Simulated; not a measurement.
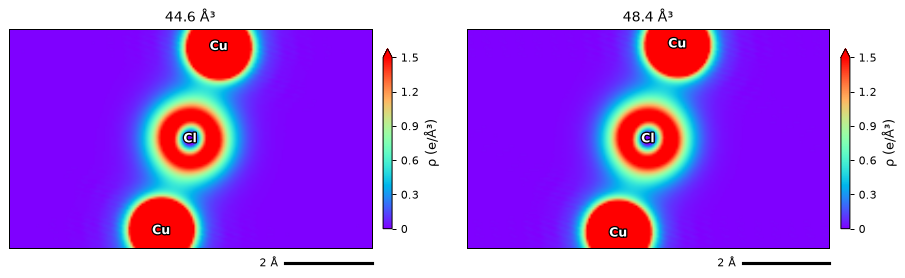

CuCl₂. The valence electron density of cells scaled evenly to different volumes (given per atom above each panel), on the (010) plane of each (indices in the axes of the cell below), at one length scale and on one colour scale.

A structure from a database of computed crystals, not necessarily the ambient phase.

All numbers below come from Kohn-Sham DFT of a periodic cell, r2SCAN, built-in PAW.

The largest cell:

```cif
data_structure
_symmetry_space_group_name_H-M 'P 1'
_symmetry_Int_Tables_number 1
_cell_length_a 7.6644
_cell_length_b 7.6644
_cell_length_c 7.6644
_cell_angle_alpha 145.317
_cell_angle_beta 145.317
_cell_angle_gamma 49.863
_cell_volume 145.09
loop_
_atom_site_label
_atom_site_type_symbol
_atom_site_fract_x
_atom_site_fract_y
_atom_site_fract_z
_atom_site_occupancy
Cu1 Cu 0.00000 0.00000 0.00000 1
Cl1 Cl 0.00000 0.50000 0.50000 1
Cl2 Cl 0.50000 0.00000 0.50000 1
```

| volume (Å³/atom) | Cu–Cl contact in the plane (Å) | ρ at its midpoint (e/Å³) | pressure (GPa) | 
| --- | --- | --- | --- |
| 44.64 | 2.224 | 0.565 | 0.8 | 
| 47.43 | 2.270 | ? | ? | 
| 48.36 | 2.285 | 0.501 | −1.1 | 

> What values belong in the row with question marks?

Over the known rows ln ρ falls by 1.97 per Å of Cu–Cl distance (the line through the two), which gives 0.516 e/Å³ at 2.270 Å; the calculation gives 0.516 e/Å³. For the pressure, a straight line in volume between the neighbouring rows gives −0.6 GPa; the calculation gives −0.7.

Run times: 3 timed runs behind this (r2SCAN single point; inputs of 3 atoms) took 21 to 24 s of wall time each, on 2 threads of Arm Neoverse V1. Launch command: `dft run input.yaml --threads 2 --pin off --max-ram 5632MiB --backend cpu --events-out ev --progress --plain --runs-dir out`. The hosts were shared, and the program was a development build.
